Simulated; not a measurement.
Field-gradient calculation, with input and output: In26SbAs27 (part 1 of 3)

The run: field-gradient calculation of In26SbAs27 (defect cell, 54 atoms in the cell). Method and program: DFT, PBE, plane waves, PAW, spin-polarised.

The structure derives from an entry of the Crystallography Open Database. Some settings of this run were made unusual or wrong on purpose.

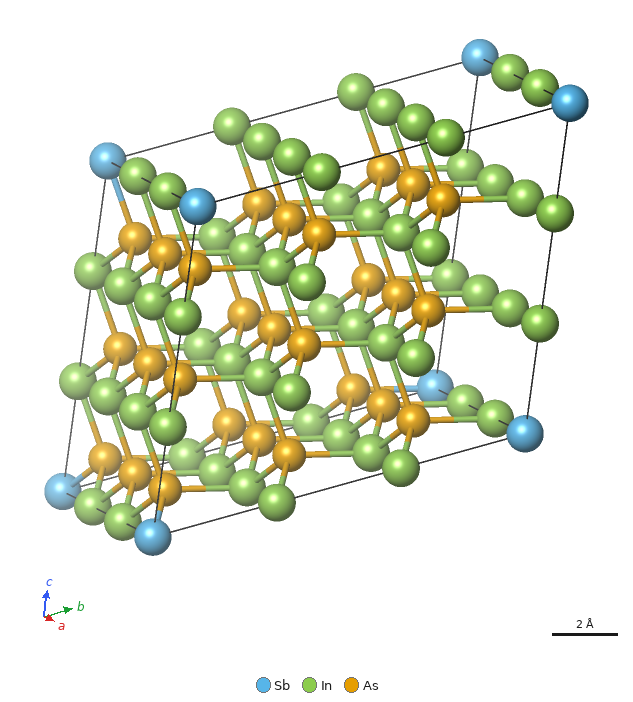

*The structure (ball-and-stick view of the cell of the calculation, seen slightly off an axis).*

Near neighbours in the crystal (not all of them lie inside the picture): Sb has 4 As at 2.61 Å; In has 4 As at 2.61 Å; As has 3 In at 2.61 Å and 1 Sb at 2.61 Å; As has 4 In at 2.61 Å.

### Input file
```yaml
crystal:
  lattice:
    - [0.0, 9.054, 9.054]
    - [9.054, 0.0, 9.054]
    - [9.054, 9.054, 0.0]
  atoms:
    - { symbol: Sb, position: [0.0, 0.0, 0.0] }
    - { symbol: In, position: [0.0, 0.0, 0.3333333333] }
    - { symbol: In, position: [0.0, 0.0, 0.6666666667] }
    - { symbol: In, position: [0.0, 0.3333333333, 0.0] }
    - { symbol: In, position: [0.0, 0.3333333333, 0.3333333333] }
    - { symbol: In, position: [0.0, 0.3333333333, 0.6666666667] }
    - { symbol: In, position: [0.0, 0.6666666667, 0.0] }
    - { symbol: In, position: [0.0, 0.6666666667, 0.3333333333] }
    - { symbol: In, position: [0.0, 0.6666666667, 0.6666666667] }
    - { symbol: In, position: [0.3333333333, 0.0, 0.0] }
    - { symbol: In, position: [0.3333333333, 0.0, 0.3333333333] }
    - { symbol: In, position: [0.3333333333, 0.0, 0.6666666667] }
    - { symbol: In, position: [0.3333333333, 0.3333333333, 0.0] }
    - { symbol: In, position: [0.3333333333, 0.3333333333, 0.3333333333] }
    - { symbol: In, position: [0.3333333333, 0.3333333333, 0.6666666667] }
    - { symbol: In, position: [0.3333333333, 0.6666666667, 0.0] }
    - { symbol: In, position: [0.3333333333, 0.6666666667, 0.3333333333] }
    - { symbol: In, position: [0.3333333333, 0.6666666667, 0.6666666667] }
    - { symbol: In, position: [0.6666666667, 0.0, 0.0] }
    - { symbol: In, position: [0.6666666667, 0.0, 0.3333333333] }
    - { symbol: In, position: [0.6666666667, 0.0, 0.6666666667] }
    - { symbol: In, position: [0.6666666667, 0.3333333333, 0.0] }
    - { symbol: In, position: [0.6666666667, 0.3333333333, 0.3333333333] }
    - { symbol: In, position: [0.6666666667, 0.3333333333, 0.6666666667] }
    - { symbol: In, position: [0.6666666667, 0.6666666667, 0.0] }
    - { symbol: In, position: [0.6666666667, 0.6666666667, 0.3333333333] }
    - { symbol: In, position: [0.6666666667, 0.6666666667, 0.6666666667] }
    - { symbol: As, position: [0.0833333333, 0.0833333333, 0.0833333333] }
    - { symbol: As, position: [0.0833333333, 0.0833333333, 0.4166666667] }
    - { symbol: As, position: [0.0833333333, 0.0833333333, 0.75] }
    - { symbol: As, position: [0.0833333333, 0.4166666667, 0.0833333333] }
    - { symbol: As, position: [0.0833333333, 0.4166666667, 0.4166666667] }
    - { symbol: As, position: [0.0833333333, 0.4166666667, 0.75] }
    - { symbol: As, position: [0.0833333333, 0.75, 0.0833333333] }
    - { symbol: As, position: [0.0833333333, 0.75, 0.4166666667] }
    - { symbol: As, position: [0.0833333333, 0.75, 0.75] }
    - { symbol: As, position: [0.4166666667, 0.0833333333, 0.0833333333] }
    - { symbol: As, position: [0.4166666667, 0.0833333333, 0.4166666667] }
    - { symbol: As, position: [0.4166666667, 0.0833333333, 0.75] }
    - { symbol: As, position: [0.4166666667, 0.4166666667, 0.0833333333] }
    - { symbol: As, position: [0.4166666667, 0.4166666667, 0.4166666667] }
    - { symbol: As, position: [0.4166666667, 0.4166666667, 0.75] }
    - { symbol: As, position: [0.4166666667, 0.75, 0.0833333333] }
    - { symbol: As, position: [0.4166666667, 0.75, 0.4166666667] }
    - { symbol: As, position: [0.4166666667, 0.75, 0.75] }
    - { symbol: As, position: [0.75, 0.0833333333, 0.0833333333] }
    - { symbol: As, position: [0.75, 0.0833333333, 0.4166666667] }
    - { symbol: As, position: [0.75, 0.0833333333, 0.75] }
    - { symbol: As, position: [0.75, 0.4166666667, 0.0833333333] }
    - { symbol: As, position: [0.75, 0.4166666667, 0.4166666667] }
    - { symbol: As, position: [0.75, 0.4166666667, 0.75] }
    - { symbol: As, position: [0.75, 0.75, 0.0833333333] }
    - { symbol: As, position: [0.75, 0.75, 0.4166666667] }
    - { symbol: As, position: [0.75, 0.75, 0.75] }
kpoints:
  mp_grid: { grid: [2, 2, 2] }
scf:
  occupations: { method: fermi_dirac, width: 0.01 }
  max_iter: 50
hamiltonian:
  xc: pbe
  pseudopotentials: { kind: paw }
output:
  forces: true
  stress: true
  populations: true
  efg:
    quadrupole_moments_barn: { Sb: -0.543, In: 0.772, As: 0.311 }
    contact_densities: true
magnetization:
  spin_polarized: true
  initial_magnetization: 7
```

Run on 4 threads of Arm Neoverse V1, 24 GiB of memory available, shared host.

Command:
```bash
dft run input.yaml --threads 4 --pin off --max-ram 8192MiB --backend cpu --events-out ev --progress --plain --runs-dir out
```

### Output
```
In, Sb: output.efg is read without spin–orbit coupling, which moves field gradients at and beside such atoms by some per cent and up to a factor of two; PAW files take it under magnetization.noncollinear and magnetization.spin_orbit
Engine: dft, aarch64-unknown-linux-gnu
Pseudopotentials: kind: paw
Pseudopotential: Sb, paw, valence charge 15, recommended cutoff 420 eV (normal), Sb.paw
Pseudopotential: In, paw, valence charge 13, recommended cutoff 420 eV (normal), In.paw
Pseudopotential: As, paw, valence charge 15, recommended cutoff 420 eV (normal), As.paw
Functional definition: PBE
  parameter kappa = 0.804
  parameter beta = 0.06672455060314922
  exchange = pbe_x(kappa = kappa, mu = beta*pi^2/3)
  correlation = pbe_c(beta = beta)
Crystal: 54 atoms, lattice volume = 1484.402 Å³
Basis set: ecut = 420 eV, 29003 PW (Γ), exchange–correlation on 180×180×180 points (8 copies of the dense FFT grid, shifted against one another)
Bands: 459, of which v1, the nominal top of the filled ones, is band 379 counted from 1 (378 counted from 0)
Symmetry: 24 space group operations
Space group: F-43m (ITA 216), of the structure as read, at distance tolerance 1.1e-4 Å
Magnetic group: BNS 216.74 (UNI 1576), of the structure as read, at distance tolerance 1.1e-4 Å
k-points: 3 of 8
Non-local potential: Sb, projectors of the file, l = 0: 2, l = 1: 2, l = 2: 2, l = 3: 2
Non-local potential: In, projectors of the file, l = 0: 2, l = 1: 2, l = 2: 2, l = 3: 2
Non-local potential: As, projectors of the file, l = 0: 2, l = 1: 2, l = 2: 3, l = 3: 1
PAW form: soft (Blöchl's): semilocal exchange-correlation on the pseudo side does not see the compensation charge
PAW one-centre angular grid: Sb, 590 points (default); XC on 64 Gauss nodes
PAW one-centre angular grid: In, 590 points (default); XC on 64 Gauss nodes
PAW one-centre angular grid: As, 590 points (default); XC on 64 Gauss nodes
Initial density: superposition of atomic densities (chi_scale 0.1, normalization cell)
Starting moments: Σ|m| = 7 μB on 54 of 54 sites
Initial wavefunctions: pseudopotential atomic-orbital guess
Functional: x = pbe(κ = 0.804, μ = 0.2195149727645171), c = pbe(β = 0.06672455060314922)
iter 1 solved again at ethr=3.00e-3 eV; its pass at ethr=3.10e-3 eV (dr2=2.27e1 eV) is discarded
SCF iter   1: F=—  HF=-283154.841405 eV  |F-HF|=—  |Δ(HF+E_count)|=         —  Δρ=1.81e-2 (↑1.81e-2 ↓1.60e-2)  dr2=2.27e1  dr2_m=8.06e-1  M=7.000 μB ∫|m|=7.071 μB  β_m=1.00  ethr=3.00e-3  ⟨swp⟩=2.3  Hψ=13917  notcnv=0
preconditioner: auto → Resta (q_TF=auto, 2.439 Å⁻¹)  ε∞=3.5  [insulator: Δε(μ)=0.082 eV  Ē_g=13.418 eV  σ=0.010 eV  W_gap=0.78  n_scr=338 (ndim 8)  ℏωp=21.1 eV  f_vac=0.006  D(μ)=23.21/eV (n_scr^D=112)  ε∞_Penn≈3.5]
spin=Collinear: Resta preconditioning applied to the charge; magnetization (m = ρ↑ − ρ↓) channel mixes plain (no charge-response kernel on spin).
SCF iter   2: F=—  HF=-283155.843388 eV  |F-HF|=—  |Δ(HF+E_count)|=         —  Δρ=1.27e-2 (↑1.17e-2 ↓1.27e-2)  dr2=1.22e1  dr2_m=1.06e-1  M=0.500 μB ∫|m|=0.715 μB  β_m=0.30  ethr=3.00e-3  ⟨swp⟩=2.2  Hψ=3228  notcnv=0
Mixer restart at iter 2: flushing history
SCF iter   3: F=—  HF=-283154.335180 eV  |F-HF|=—  |Δ(HF+E_count)|=    1.51e0  Δρ=9.20e-3 (↑8.59e-3 ↓9.20e-3)  dr2=5.74e0  dr2_m=5.22e-2  M=0.500 μB ∫|m|=0.658 μB  β_m=0.30  ethr=1.62e-3  ⟨swp⟩=2.0  Hψ=3212  notcnv=0  defer=428
SCF iter   4: F=—  HF=-283153.427430 eV  |F-HF|=—  |Δ(HF+E_count)|=   9.08e-1  Δρ=3.29e-3 (↑3.29e-3 ↓3.01e-3)  dr2=4.29e-1  dr2_m=2.60e-2  M=0.500 μB ∫|m|=0.610 μB  β_m=0.30  ethr=7.58e-4  ⟨swp⟩=3.3  Hψ=3036  notcnv=0  defer=429
SCF iter   5: F=—  HF=-283153.497623 eV  |F-HF|=—  |Δ(HF+E_count)|=   7.02e-2  Δρ=1.37e-3 (↑1.37e-3 ↓1.19e-3)  dr2=4.63e-2  dr2_m=1.30e-2  M=0.498 μB ∫|m|=0.576 μB  β_m=0.30  ethr=5.66e-5  ⟨swp⟩=3.2  Hψ=5079  notcnv=0  defer=431
SCF iter   6: F=—  HF=-283153.538072 eV  |F-HF|=—  |Δ(HF+E_count)|=   4.04e-2  Δρ=9.28e-4 (↑9.28e-4 ↓8.96e-4)  dr2=1.84e-2  dr2_m=6.41e-3  M=0.495 μB ∫|m|=0.555 μB  β_m=0.30  ethr=6.11e-6  ⟨swp⟩=2.0  Hψ=2826  notcnv=0  defer=431
SCF iter   7: F=—  HF=-283153.564899 eV  |F-HF|=—  |Δ(HF+E_count)|=   2.68e-2  Δρ=5.91e-4 (↑4.64e-4 ↓5.91e-4)  dr2=2.63e-3  dr2_m=3.14e-3  M=0.491 μB ∫|m|=0.540 μB  β_m=0.30  ethr=2.43e-6  ⟨swp⟩=2.5  Hψ=4649  notcnv=0  defer=431
Mixer restart at iter 7: flushing history
spin-set hold released at iteration 7 (site moments contracting): the magnetisation degrees of freedom join the quasi-Newton model from the next iteration; the mixer history was flushed
SCF iter   8: F=—  HF=-283153.571430 eV  |F-HF|=—  |Δ(HF+E_count)|=   6.53e-3  Δρ=4.26e-4 (↑3.37e-4 ↓4.26e-4)  dr2=1.47e-3  dr2_m=1.64e-3  M=0.483 μB ∫|m|=0.523 μB  β_m=0.63  ethr=3.47e-7  ⟨swp⟩=2.3  Hψ=4200  notcnv=0  defer=431
SCF iter   9: F=—  HF=-283153.579998 eV  |F-HF|=—  |Δ(HF+E_count)|=   8.57e-3  Δρ=7.32e-5 (↑6.47e-5 ↓7.32e-5)  dr2=2.81e-4  dr2_m=3.50e-5  M=0.438 μB ∫|m|=0.462 μB  β_m=0.62  ethr=1.94e-7  ⟨swp⟩=2.0  Hψ=4241  notcnv=0  defer=431
SCF iter  10: F=—  HF=-283153.580290 eV  |F-HF|=—  |Δ(HF+E_count)|=   2.92e-4  Δρ=5.03e-5 (↑5.03e-5 ↓3.54e-5)  dr2=9.67e-5  dr2_m=1.44e-5  M=0.423 μB ∫|m|=0.445 μB  β_m=0.81  ethr=3.70e-8  ⟨swp⟩=2.0  Hψ=4485  notcnv=0  defer=431
SCF iter  11: F=—  HF=-283153.581120 eV  |F-HF|=—  |Δ(HF+E_count)|=   8.30e-4  Δρ=1.36e-5 (↑1.36e-5 ↓1.33e-5)  dr2=3.92e-5  dr2_m=2.03e-7  M=0.413 μB ∫|m|=0.432 μB  β_m=0.69  ethr=1.28e-8  ⟨swp⟩=2.0  Hψ=5036  notcnv=0  defer=431
SCF iter  12: F=—  HF=-283153.581126 eV  |F-HF|=—  |Δ(HF+E_count)|=   6.21e-6  Δρ=3.81e-6 (↑3.81e-6 ↓3.33e-6)  dr2=7.41e-7  dr2_m=6.44e-8  M=0.408 μB ∫|m|=0.426 μB  β_m=0.70  ethr=5.17e-9  ⟨swp⟩=2.0  Hψ=4748  notcnv=0  defer=431
SCF iter  13: F=—  HF=-283153.581127 eV  |F-HF|=—  |Δ(HF+E_count)|=   8.53e-7  Δρ=1.75e-6 (↑1.75e-6 ↓1.56e-6)  dr2=9.80e-8  dr2_m=2.26e-8  M=0.408 μB ∫|m|=0.426 μB  β_m=0.85  ethr=1.32e-11  ⟨swp⟩=11.3  Hψ=16805  notcnv=0
SCF iter  14: F=—  HF=-283153.581127 eV  |F-HF|=—  |Δ(HF+E_count)|=   1.46e-7  Δρ=4.49e-7 (↑4.22e-7 ↓4.49e-7)  dr2=7.69e-9  dr2_m=1.46e-9  M=0.408 μB ∫|m|=0.426 μB  β_m=0.83  ethr=1.29e-11  ⟨swp⟩=3.0  Hψ=7217  notcnv=0
SCF iter  15: F=-283153.581127 eV  HF=-283153.581127 eV  |F-HF|=1.16e-10  |Δ(HF+E_count)|=   9.08e-9  Δρ=2.18e-7 (↑2.18e-7 ↓1.65e-7)  dr2=1.55e-9  dr2_m=3.74e-10  M=0.408 μB ∫|m|=0.426 μB  ethr=1.01e-12  ⟨swp⟩=3.0  Hψ=7272  notcnv=0
SCF 1 converged in 15 iterations: F = -283153.581127 eV  dr2 = 1.55e-9
  greatest PAW one-centre occupation: 0.999 electrons in one spin orbital (limit 2), on the As atom at site 33 (counted from 0), in its partial waves of l = 2
```

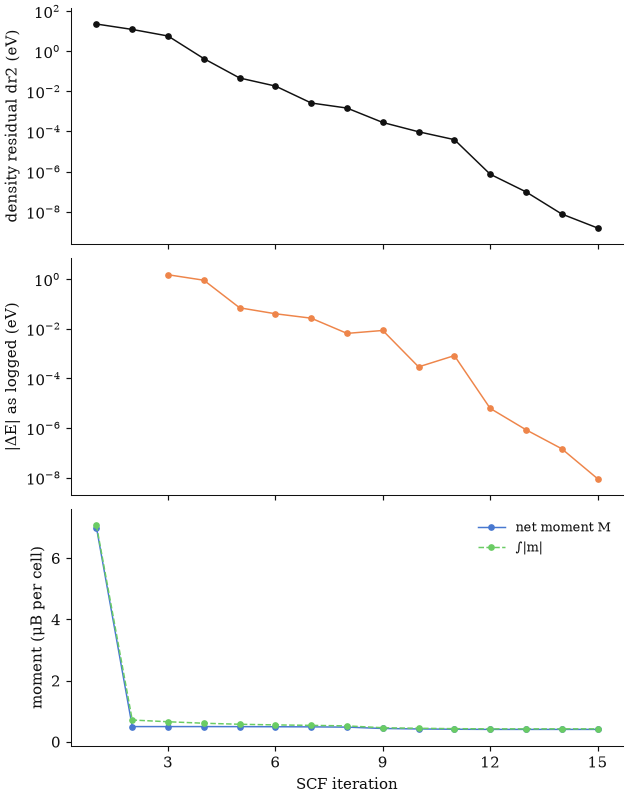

*Convergence of the self-consistent field: density residual dr2, size of the energy change and magnetic moment against the SCF iteration.*

The residual falls at every step. The net moment goes from 7.0 to 0.4 μB per cell.

```
SCF converged after 15 iterations
Magnetization: 0.4080 μB (379.2040 up, 378.7960 down)
Absolute magnetization: 0.4182 μB (∫|ρ↑−ρ↓|, with the PAW one-centre terms)
Spin contamination: 0.0161 ħ² per cell (⟨S²⟩ above its minimum at these occupations)
Per-site moments (μB) at R_I (Å): [(0.03400104209571968, 1.0781366756985287), (0.002199587651384269, 1.0781366756985287), (0.002199587651384224, 1.0781366756985287), (0.002199587651384505, 1.0781366756985287), (0.00039179195549031193, 1.078136675914156), (0.0021995876513845117, 1.0781366756985287), (0.002199587651384578, 1.0781366756985287), (0.0021995876513845763, 1.0781366756985287), (0.00044519112024252124, 1.078136675698528), (0.0021995876513842623, 1.0781366756985287), (0.0003917919554900568, 1.078136675914156), (0.002199587651384242, 1.0781366756985287), (0.00039179195549027425, 1.078136675914156), (0.00039179195549026075, 1.0781366759141562), (6.128643570975377e-5, 1.0781366758063424), (0.0021995876513846435, 1.0781366756985287), (6.128643570984937e-5, 1.0781366758063424), (6.128643570984609e-5, 1.078136675806342), (0.0021995876513842758, 1.0781366756985287), (0.0021995876513842653, 1.0781366756985287), (0.0004451911202422324, 1.078136675698528), (0.0021995876513845112, 1.0781366756985287), (6.128643570974608e-5, 1.0781366758063424), (6.128643570973135e-5, 1.078136675806342), (0.0004451911202425208, 1.078136675698528), (6.128643570979814e-5, 1.078136675806342), (0.00044519112024251695, 1.0781366756985282), (0.02865530244263472, 1.0781366756985287), (0.0048586869218735, 1.0781366758063422), (0.028655302442634725, 1.0781366756985287), (0.004858686921873319, 1.0781366758063422), (0.004858686921873323, 1.0781366758063422), (0.00032001324966427966, 1.078136675698528), (0.028655302442634326, 1.0781366756985287), (0.0003200132496640947, 1.078136675698528), (0.00032001324966414565, 1.0781366756985296), (0.004858686921873426, 1.0781366758063422), (0.0048586869218734344, 1.0781366758063422), (0.00032001324966437984, 1.078136675698528), (0.004858686921873442, 1.0781366758063422), (7.5597511688874e-5, 1.0781366759141562), (7.55975116888745e-5, 1.0781366759141562), (0.0003200132496639203, 1.078136675698528), (7.559751168836578e-5, 1.0781366759141562), (0.0003200132496639402, 1.0781366756985282), (0.0286553024426347, 1.0781366756985287), (0.000320013249664459, 1.078136675698528), (0.0003200132496644782, 1.0781366756985296), (0.00032001324966429885, 1.078136675698528), (7.559751168870416e-5, 1.0781366759141562), (0.0003200132496643329, 1.0781366756985282), (0.0003200132496639648, 1.0781366756985296), (0.0003200132496639487, 1.0781366756985282), (0.00036361159357008383, 1.0781366756985282)]
Free energy (F): -283153.581127 eV
Harris-Foulkes:  -283153.581127 eV  (|F-HF|=1.16e-10)
Internal energy: -283153.575179 eV  (E = F + TS)
E sigma→0 (E₀):  -283153.578153 eV
Entropy (-TS):   -0.005948 eV (-0.110 meV/atom)
Fermi energy:    8.866668 eV
--- Per-component energies (eV) ---
  E_band       = -8482.657904
  E_kinetic    = 9347.976888
  E_local      = -88644.151702  (includes V_loc(G=0)·N_el)
  E_nonlocal   = -8194.217168
  E_hartree    = 42989.120680
  E_xc         = -7885.797557
  E_vxc        = -4833.162329  (∫ρ·V_xc dr)
  E_paw        = -162166.855440  (= ΣΔE_a)
  E_vpaw       = -2137.344516  (= ΣTr[D̂ρ^β])
  E_aug_tail   = 0.000914  (compensation charges beyond the density's cutoff)
  E_ewald      = -68599.651794
  E_smearing   = -0.005948  (= −TS)
  E_closure    = -0.000000  (closes the sum)
  Σ components = -283153.581127   (vs F -283153.581127, Δ=0.00e0)
```
